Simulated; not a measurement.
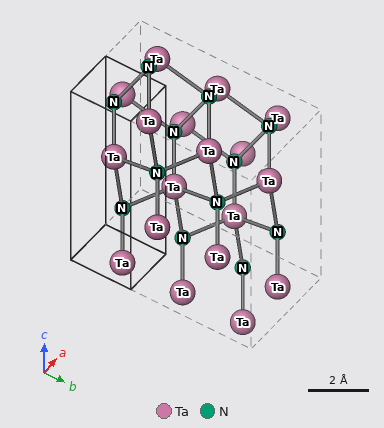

Ball-and-stick representation of a periodic structure, projected from a general direction. The picture spans 2×3×1 cells, one conventional unit cell being drawn with solid lines. Cell: a = 3.215 Å, b = 3.215 Å, c = 6.132 Å, α = 90.00°, β = 90.00°, γ = 120.00°.

- The material is TaN.
- The space group is P6_3mc (No. 186); the lattice is primitive hexagonal.
- Atoms per cell: 4 (2 Ta, 2 N).
- The Ta atoms are each bonded to four N in a distorted tetrahedral arrangement at about 2.0 to 2.1 Å. About every N there are four Ta in a distorted tetrahedral arrangement at about 2.0 to 2.1 Å. Some metal-metal contacts may not be counted.
- The bonds build a three-dimensional framework.

Provenance: a structure based on an entry of the Crystallography Open Database. It was relaxed at fixed volume with the program, DFT r2SCAN, scalar-relativistic, plane waves, PAW.

At this level of theory the cell isn't at rest (stretched, at -13 GPa), so its distances can differ from those at equilibrium, the more so the softer the solid.

The r2SCAN fixed-volume relaxation behind this (4 atoms in its input) needed 92 s (wall time) on one thread of Intel Xeon 6975P-C (Granite Rapids), with a peak memory of 0.69 GiB. The host was shared, and the program was a development build.
